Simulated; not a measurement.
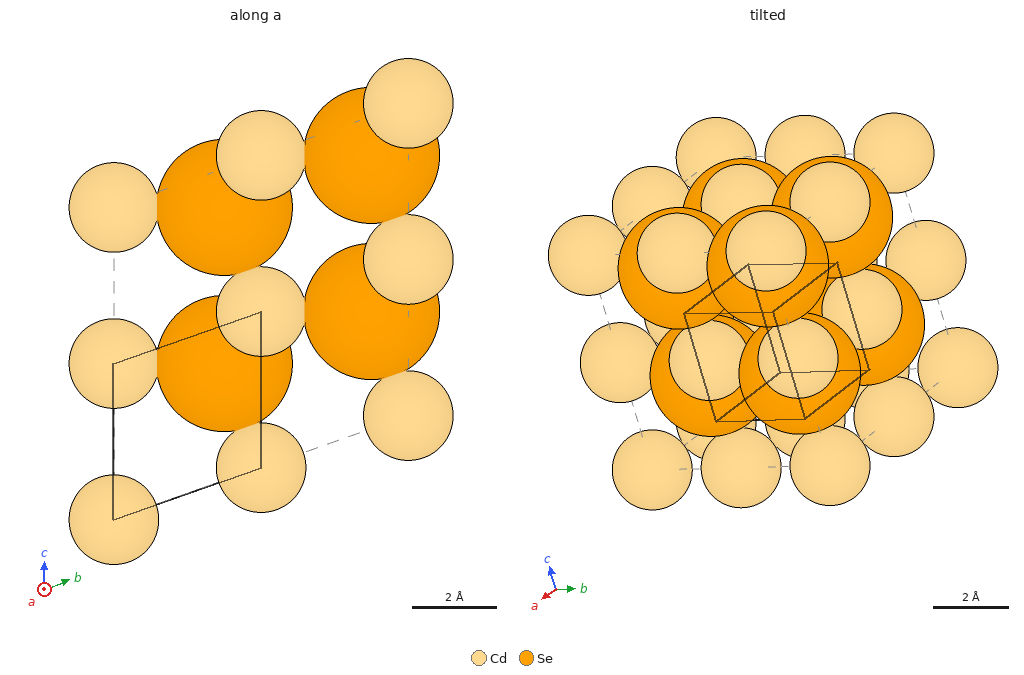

Crystal structure, space-filling style, seen along the a axis and slightly off an axis. The drawing covers 2×2×2 cells, and the solid lines enclose one simulation cell.

The input file of the run:
```yaml
crystal:
  lattice:
    - [0.0, 3.0678017003, 3.0678017003]
    - [3.0678017003, 0.0, 3.0678017003]
    - [3.0678017003, 3.0678017003, 0.0]
  atoms:
    - { symbol: Cd, position: [0.0, 0.0, 0.0] }
    - { symbol: Se, position: [0.75, 0.75, 0.75] }
kpoints:
  mp_grid: { grid: [6, 6, 6] }
hamiltonian:
  xc: pbe
scf:
  occupations: { method: fixed }
gw:
  n_empty_bands: 427
  ecut_chi: 220
  qp_bands: [v2, c2]
  qp_kpoints: band_edges
  screening: { model: godby_needs }
```

Level of theory and settings: unnamed code, G0W0 on PBE, plane waves, PAW, E_cut = 420 eV, Brillouin-zone sampling on a 6×6×6 mesh, no spin polarisation.

### Classify it as metallic or gapped, with the value.

A semiconductor with a GW gap of 1.29 eV on the k-mesh; by the Kohn–Sham levels that the GW step starts from, with a gap of 0.55 eV, direct.

The cell started as a structure listed in the Materials Project. Earlier steps of the study may have refined or changed the cell and positions. An electronic-structure calculation with the program was run on it.

The run behind this (2 atoms in its input) needed 43 s on one NVIDIA H100 GPU, with 4 threads of AMD EPYC 7R13 (Zen 3). The host was shared, and the program was a development build.
